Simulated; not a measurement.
Single-point calculation of Be

System: Be (P6₃/mmc, 2 atoms in the cell).
Method: DFT, LDA, paw_fr, spin-orbit coupling.

The structure derives from an entry of the Crystallography Open Database.

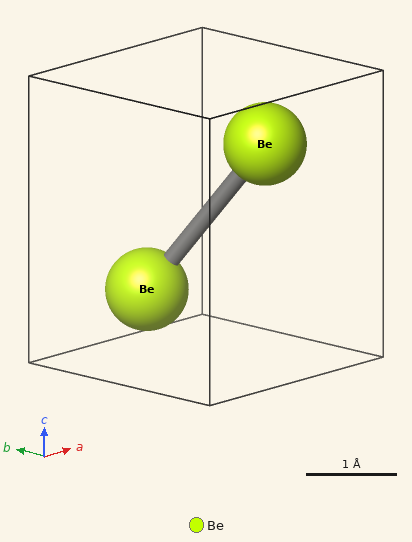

The structure as given in the input (ball-and-stick view of the cell of the calculation, seen at an oblique angle). An atom can appear more than once, as a periodic image. Near neighbours in the periodic cell (some may lie outside the picture): Be has 12 Be at 2.24 to 2.30 Å.

The input
```yaml
crystal:
  lattice:
    - [2.2995019849, 0.0, 0.0]
    - [-1.1497509925, 1.991427135, 0.0]
    - [0.0, 0.0, 3.6009]
  atoms:
    - { symbol: Be, position: [0.3333333333, 0.6666666667, 0.25] }
    - { symbol: Be, position: [0.6666666667, 0.3333333333, 0.75] }
kpoints:
  mp_grid: { grid: [20, 20, 11] }
  band_path:
    path:
      - [0.0, 0.0, 0.0]
      - [0.5, 0.0, 0.0]
      - [0.3333333333, 0.3333333333, 0.0]
      - [0.0, 0.0, 0.0]
      - [0.0, 0.0, 0.5]
      - [0.5, 0.0, 0.5]
      - [0.3333333333, 0.3333333333, 0.5]
      - [0.0, 0.0, 0.5]
      - [0.5, 0.0, 0.5]
    npoints: 5
scf:
  occupations: { method: fermi_dirac, width: 0.05 }
  mixing: { preconditioner: ldos }
hamiltonian:
  xc: lda
  pseudopotentials: { kind: paw_fr }
output:
  forces: true
  stress: true
  eigenvalues: true
  efg: { contact_densities: true }
  write_density: true
  write_potential: true
  elf: true
  volumetric_format: npy
magnetization:
  noncollinear: true
  spin_orbit: true
```

Machine: 1 thread of Intel Xeon @ 2.50GHz (Skylake/Cascade Lake), 32 GiB of memory available, shared host.

Run as:
```bash
dft run input.yaml --threads 1 --pin off --max-ram 2048MiB --backend cpu --events-out ev --progress --plain --runs-dir out
```

Output
```
Engine: dft, x86_64-unknown-linux-gnu
Pseudopotentials: kind: paw_fr
Pseudopotential: Be, paw_fr, valence charge 2, recommended cutoff 420 eV (normal), Be.paw#standard-fr
Functional definition: SPW92
  exchange = slater_x
  correlation = pw_c
non-collinear run that drives no moment, with spin-orbit: no starting moment large enough to seed its density (crystal.atoms[].spin), no starting occupations that ask for one, no magnetisation constraint and no magnetic field, so the semilocal B_xc is pinned to zero
Crystal: 2 atoms, lattice volume = 16.490 Å³
Basis set: ecut = 420 eV, 313 PW (Γ)
Bands: 12, of which v1, the nominal top of the filled ones, is band 4 counted from 1 (3 counted from 0)
Symmetry: 24 space group operations + 24 with time reversal
Magnetic group: BNS 194.264 (UNI 1494), of the structure as read, at distance tolerance 2.5e-5 Å
k-points: 264 of 4400
Projection manifold: j_resolved (fully-relativistic pseudo-atomic orbitals)
Non-local potential: Be, projectors of the file, l = 0: 2, l = 1: 4, l = 2: 2
PAW form: soft (Blöchl's): semilocal exchange-correlation on the pseudo side does not see the compensation charge
PAW frozen core: Be, regenerated for the run's functional, and the local potential with it (the file was generated under x = pbe(κ = 0.804, μ = 0.2195149727645171), c = pbe(β = 0.06672455060314922))
PAW one-centre angular grid: Be, 110 points (default); XC on 64 Gauss nodes
Initial density: superposition of atomic densities (chi_scale 0.1, normalization cell)
Initial wavefunctions: pseudopotential atomic-orbital guess
Functional: x = slater, c = lda
spin=Noncollinear: LDOS preconditioning applied to the charge; magnetization (m_x, m_y, m_z) channels mix plain (no charge-response kernel on spin).
SCF iter   1: F=—  HF=-176.417610 eV  |F-HF|=—  |Δ(HF+E_count)|=         —  Δρ=1.39e-2  dr2=2.46e-2  dr2_m=0.00e0 (ungated)  ethr=3.10e-3  |M|=0.00e0 ∫|m|=0.00e0 μB  |m|>n=0.0e0 m-floor=0.0e0 τ_xc=0.0e0  β_m=1.00  ⟨swp⟩=5.2  Hψ=9514  notcnv=0  defer=54
SCF iter   2: F=—  HF=-176.423813 eV  |F-HF|=—  |Δ(HF+E_count)|=   6.20e-3  Δρ=8.92e-4  dr2=9.85e-5  dr2_m=0.00e0 (ungated)  ethr=6.16e-4  |M|=0.00e0 ∫|m|=0.00e0 μB  |m|>n=0.0e0 m-floor=0.0e0 τ_xc=0.0e0  β_m=0.99  ⟨swp⟩=2.0  Hψ=3274  notcnv=0  defer=748
SCF iter   3: F=—  HF=-176.423793 eV  |F-HF|=—  |Δ(HF+E_count)|=   2.06e-5  Δρ=4.30e-5  dr2=2.55e-7  dr2_m=0.00e0 (ungated)  ethr=2.46e-6  |M|=0.00e0 ∫|m|=0.00e0 μB  |m|>n=0.0e0 m-floor=0.0e0 τ_xc=0.0e0  β_m=0.97  ⟨swp⟩=1.7  Hψ=1495  notcnv=0  defer=762
SCF iter   4: F=-176.423793 eV  HF=-176.423793 eV  |F-HF|=2.44e-11  |Δ(HF+E_count)|=   2.78e-8  Δρ=2.03e-6  dr2=4.49e-10  dr2_m=0.00e0 (ungated)  ethr=2.50e-9  |M|=0.00e0 ∫|m|=0.00e0 μB  |m|>n=0.0e0 m-floor=0.0e0 τ_xc=0.0e0  ⟨swp⟩=9.2  Hψ=7620  notcnv=0
SCF 1 converged in 4 iterations: F = -176.423793 eV  dr2 = 4.49e-10
  greatest PAW one-centre occupation: 0.347 electrons in one spin orbital (limit 2), on the Be atom at site 1 (counted from 0), in its partial waves of l = 0
NSCF: frozen V_eff on 41 k-points
SCF converged after 4 iterations
Magnetization: |M| = 0.0000 μB,  M = (+0.0000, +0.0000, +0.0000) μB
Absolute magnetization: 0.0000 μB (∫|m|)
  site 0: m = (+0.0000, +0.0000, +0.0000) μB, |m| = 0.0000 μB  (R = 0.92 Å)
  site 1: m = (+0.0000, +0.0000, +0.0000) μB, |m| = 0.0000 μB  (R = 0.92 Å)
Free energy (F): -176.423793 eV
Harris-Foulkes:  -176.423793 eV  (|F-HF|=2.44e-11)
Internal energy: -176.422895 eV  (E = F + TS)
E sigma→0 (E₀):  -176.423344 eV
Entropy (-TS):   -0.000898 eV (-0.449 meV/atom)
Fermi energy:    7.473400 eV
--- Per-component energies (eV) ---
  E_band       = 10.663518
  E_kinetic    = 41.347389
  E_local      = 4.514479  (includes V_loc(G=0)·N_el)
  E_nonlocal   = 9.100050
  E_hartree    = 0.076702
  E_xc         = -39.008915
  E_vxc        = -41.391713  (∫ρ·V_xc dr)
  E_paw        = -110.188319  (= ΣΔE_a)
  E_vpaw       = -3.060083  (= ΣTr[D̂ρ^β])
  E_aug_tail   = -0.000001  (compensation charges beyond the density's cutoff)
  E_ewald      = -82.324862
  E_core_change = 0.060583  (= ΣΔE_core)
  E_smearing   = -0.000898  (= −TS)
  E_closure    = 0.000000  (closes the sum)
  Σ components = -176.423793   (vs F -176.423793, Δ=0.00e0)
--- Forces (eV/Å), atoms counted from 1 ---
  atom   1  Be    -0.00000000     0.00000000     0.00000000
  atom   2  Be     0.00000000    -0.00000000     0.00000000
  max |Σ_I F_I| component: 1.85e-17 eV/Å
--- Stress (GPa, compression-positive) ---
       -9.872212      -0.000000       0.000000
        0.000000      -9.872212       0.000000
        0.000000       0.000000     -10.062936
  P = ⅓ Tr σ = -9.9358 GPa (-99.358 kbar)
--- PAW observables at the nuclei: V_zz in 10²¹ V/m², potentials from the cell's mean, atoms counted from 1 ---
  atom   1  Be V_zz =    -0.037912   η = 0.0000   by run symmetry: allowed
            electrostatic potential = -242.118557 V   contact ρ = 232.175388 e/Å³
  atom   2  Be V_zz =    -0.037912   η = 0.0000   by run symmetry: allowed
            electrostatic potential = -242.118557 V   contact ρ = 232.175388 e/Å³
--- Band table (eV; the first three rows and the last of 264) ---
  k-point 0: bands = ["-3.4252", "-3.4252", "3.3128", "3.3128", "8.7283", "8.7283", "22.6534", "22.6534", "22.6561", "22.6561", "25.4314", "25.4314"]
  k-point 1: bands = ["-3.3552", "-3.3552", "2.9002", "2.9002", "9.3026", "9.3026", "22.7159", "22.7159", "22.7186", "22.7186", "25.4050", "25.4050"]
  k-point 2: bands = ["-3.1455", "-3.1455", "1.9863", "1.9863", "10.6993", "10.6993", "22.8997", "22.8997", "22.9025", "22.9025", "25.3139", "25.3139"]
  k-point 263: bands = ["6.1924", "6.1924", "6.2399", "6.2399", "7.7345", "7.7345", "8.5644", "8.5644", "13.5679", "13.5679", "13.7274", "13.7274"]
```

File rho_z.tsv
```
# z_ang	rho[e/angstrom^3]	m_x[e/angstrom^3]	m_y[e/angstrom^3]	m_z[e/angstrom^3]	m_norm[e/angstrom^3]
# format = dft-planar-average/11
# lattice	2.299501985	0.000000000	0.000000000
# lattice	-1.149750992	1.991427135	0.000000000
# lattice	0.000000000	0.000000000	3.600900000
# sites	2
# site	4	-0.000000000	1.327618090	0.900225000
# site	4	1.149750992	0.663809045	2.700675000
0.000000	2.461050e-1	0.000000e0	0.000000e0	0.000000e0	0.000000e0
0.144036	2.466021e-1	0.000000e0	0.000000e0	0.000000e0	0.000000e0
0.288072	2.472180e-1	0.000000e0	0.000000e0	0.000000e0	0.000000e0
0.432108	2.460295e-1	0.000000e0	0.000000e0	0.000000e0	0.000000e0
0.576144	2.419303e-1	0.000000e0	0.000000e0	0.000000e0	0.000000e0
0.720180	2.364240e-1	0.000000e0	0.000000e0	0.000000e0	0.000000e0
0.864216	2.330319e-1	0.000000e0	0.000000e0	0.000000e0	0.000000e0
1.008252	2.342436e-1	0.000000e0	0.000000e0	0.000000e0	0.000000e0
1.152288	2.391507e-1	0.000000e0	0.000000e0	0.000000e0	0.000000e0
1.296324	2.443204e-1	0.000000e0	0.000000e0	0.000000e0	0.000000e0
1.440360	2.469645e-1	0.000000e0	0.000000e0	0.000000e0	0.000000e0
1.584396	2.470083e-1	0.000000e0	0.000000e0	0.000000e0	0.000000e0
1.728432	2.462444e-1	0.000000e0	0.000000e0	0.000000e0	0.000000e0
1.872468	2.462444e-1	0.000000e0	0.000000e0	0.000000e0	0.000000e0
2.016504	2.470083e-1	0.000000e0	0.000000e0	0.000000e0	0.000000e0
2.160540	2.469645e-1	0.000000e0	0.000000e0	0.000000e0	0.000000e0
2.304576	2.443204e-1	0.000000e0	0.000000e0	0.000000e0	0.000000e0
2.448612	2.391507e-1	0.000000e0	0.000000e0	0.000000e0	0.000000e0
2.592648	2.342436e-1	0.000000e0	0.000000e0	0.000000e0	0.000000e0
2.736684	2.330319e-1	0.000000e0	0.000000e0	0.000000e0	0.000000e0
2.880720	2.364240e-1	0.000000e0	0.000000e0	0.000000e0	0.000000e0
3.024756	2.419303e-1	0.000000e0	0.000000e0	0.000000e0	0.000000e0
3.168792	2.460295e-1	0.000000e0	0.000000e0	0.000000e0	0.000000e0
3.312828	2.472180e-1	0.000000e0	0.000000e0	0.000000e0	0.000000e0
3.456864	2.466021e-1	0.000000e0	0.000000e0	0.000000e0	0.000000e0
```

File v_z.tsv
```
# z_ang	v_es[eV]	v_tot[eV]	b_x[eV]	b_y[eV]	b_z[eV]
# format = dft-planar-average/11
# xc	lda
# density_cutoff_ev	1680
# datasets	Be=:simpson_from_first_knot:soft:shift=-1099585
# lattice	2.299501985	0.000000000	0.000000000
# lattice	-1.149750992	1.991427135	0.000000000
# lattice	0.000000000	0.000000000	3.600900000
# sites	2
# site	4	-0.000000000	1.327618090	0.900225000
# site	4	1.149750992	0.663809045	2.700675000
0.000000	6.023557e0	-4.295838e0	0.000000e0	0.000000e0	0.000000e0
0.144036	5.600155e0	-4.727801e0	0.000000e0	0.000000e0	0.000000e0
0.288072	3.952912e0	-6.411768e0	0.000000e0	0.000000e0	0.000000e0
0.432108	1.170518e0	-9.311819e0	0.000000e0	0.000000e0	0.000000e0
0.576144	-1.833200e0	-1.255982e1	0.000000e0	0.000000e0	0.000000e0
0.720180	-4.263006e0	-1.526623e1	0.000000e0	0.000000e0	0.000000e0
0.864216	-5.469211e0	-1.662547e1	0.000000e0	0.000000e0	0.000000e0
1.008252	-5.054442e0	-1.615724e1	0.000000e0	0.000000e0	0.000000e0
1.152288	-3.162118e0	-1.403351e1	0.000000e0	0.000000e0	0.000000e0
1.296324	-3.597996e-1	-1.095068e1	0.000000e0	0.000000e0	0.000000e0
1.440360	2.651336e0	-7.757090e0	0.000000e0	0.000000e0	0.000000e0
1.584396	4.954220e0	-5.386588e0	0.000000e0	0.000000e0	0.000000e0
1.728432	5.928468e0	-4.392953e0	0.000000e0	0.000000e0	0.000000e0
1.872468	5.928468e0	-4.392953e0	0.000000e0	0.000000e0	0.000000e0
2.016504	4.954220e0	-5.386588e0	0.000000e0	0.000000e0	0.000000e0
2.160540	2.651336e0	-7.757090e0	0.000000e0	0.000000e0	0.000000e0
2.304576	-3.597996e-1	-1.095068e1	0.000000e0	0.000000e0	0.000000e0
2.448612	-3.162118e0	-1.403351e1	0.000000e0	0.000000e0	0.000000e0
2.592648	-5.054442e0	-1.615724e1	0.000000e0	0.000000e0	0.000000e0
2.736684	-5.469211e0	-1.662547e1	0.000000e0	0.000000e0	0.000000e0
2.880720	-4.263006e0	-1.526623e1	0.000000e0	0.000000e0	0.000000e0
3.024756	-1.833200e0	-1.255982e1	0.000000e0	0.000000e0	0.000000e0
3.168792	1.170518e0	-9.311819e0	0.000000e0	0.000000e0	0.000000e0
3.312828	3.952912e0	-6.411768e0	0.000000e0	0.000000e0	0.000000e0
3.456864	5.600155e0	-4.727801e0	0.000000e0	0.000000e0	0.000000e0
```

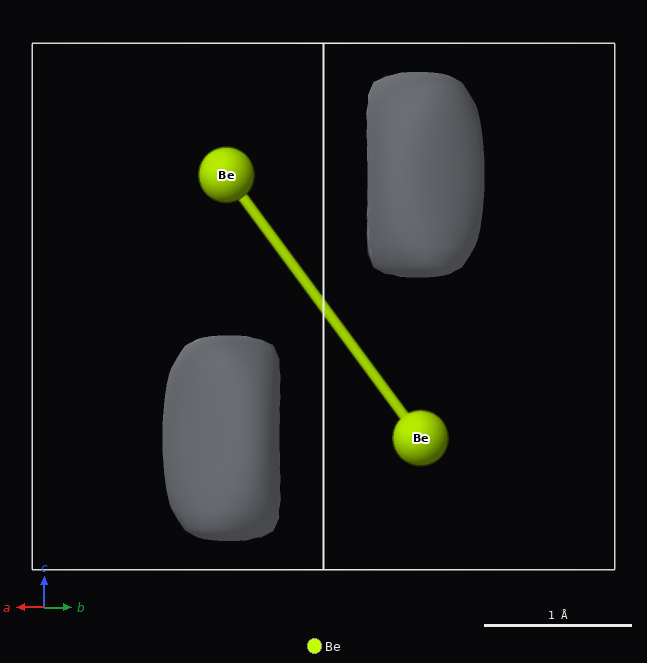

Isosurface of the ELF at 0.7 (grey), seen along [110]. Only the valence region is drawn (cores and ρ < 0.01 e/Å³ removed). Sticks mark near contacts. The outline is the cell set on symmetry axes. Along the contacts the grid gives the following. Be–Be (2.24 Å): the ELF peaks at about 0.65 between the atoms. Be–Be (2.30 Å): the ELF peaks at about 0.60 between the atoms. The plotted fields are those of the smooth pseudo-waves, so they aren't physical inside the PAW spheres.

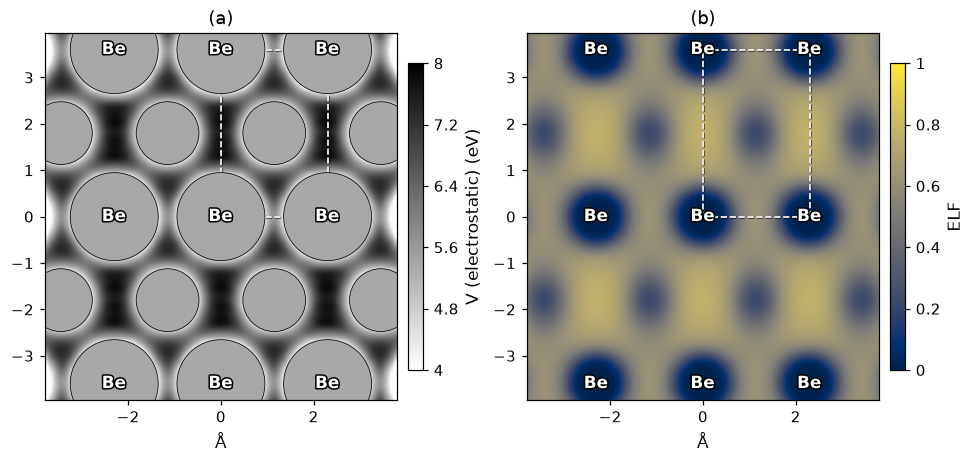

(a) electrostatic potential (local pseudopotential plus Hartree) felt by an electron; (b) electron localisation function on the (100) plane of the conventional cell. Grey discs, where drawn, cover atomic cores. The section cuts through Be sites. Be–Be (2.30 Å): the ELF peaks at about 0.60 between the atoms. Outside the cores the potential energy rises away from the atoms and is highest about 1.4 Å from the nearest atoms; outside the discs it spans about 3 eV, and its zero is arbitrary.

Results in brief

- outcome: converged
- space group (tolerance 0.01 Å): P6₃/mmc (194)
- electrons treated: 4
- free energy: −176.4238 eV
- Fermi energy: 7.473 eV
- net moment of the cell: 0.00 μB
- integrated absolute moment: 0.00 μB
- pressure: −9.94 GPa
- largest force (length of the vector): under 0.001 eV/Å
- wall time: 12 s
- peak memory: 0.44 GiB

Settings noted for this run: scf.mixing.preconditioner = "ldos", hamiltonian.pseudopotentials = {"kind": "paw_fr"}, magnetization = {"noncollinear": true, "spin_orbit": true}. The cell is under a tension of 9.9 GPa at this level, so it is not at its volume of zero pressure.
